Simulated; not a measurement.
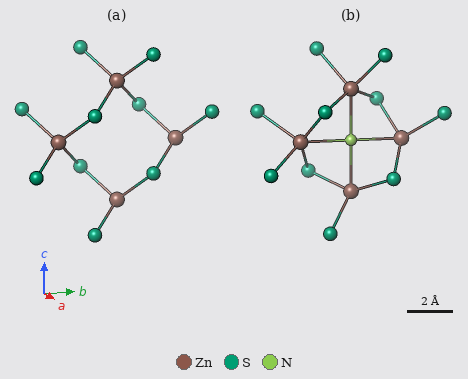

Left: perfect ZnS. Right: the same region with one point defect, after relaxing the atoms in a supercell of 32 sites. A ball-and-stick model of the atoms within 4.6 Å of one point, in a slice 4.2 Å thick across the line of sight, seen slightly off an axis.

Level of theory: DFT PBE, scalar-relativistic, plane waves, PAW. Set-up: plane-wave cutoff 420 eV; k-point mesh 2 × 2 × 2; occupations gaussian; smearing width 0.01 eV; collinear spin. The cell is small and the k-mesh coarse, so the numbers are rough. A uniform background neutralises the charged cell. The axes drawn are those of the host's conventional cell.

Q: Which defect is it?

A: An extra nitrogen atom is put between the host's atoms (an interstitial).

The charge state of the cell is −2.

Q: How does the lattice respond?

A: The N atom starts with 4 S at 2.36 Å, 6 Zn at 2.72 Å around its place and ends with 6 Zn at 2.34 Å, 4 S at 2.75 Å. Of the host's atoms, a sulfur atom moves furthest from its site, by 0.39 Å.

Wall time of the runs, where recorded: PBE single point (32 atoms), 8.5 s; PBE relaxation (33 atoms), 94 s. They ran on 4 threads of Arm Neoverse V2. Each time covers all that its run computed. The machines were shared, so the times are rough. The program was a development build.
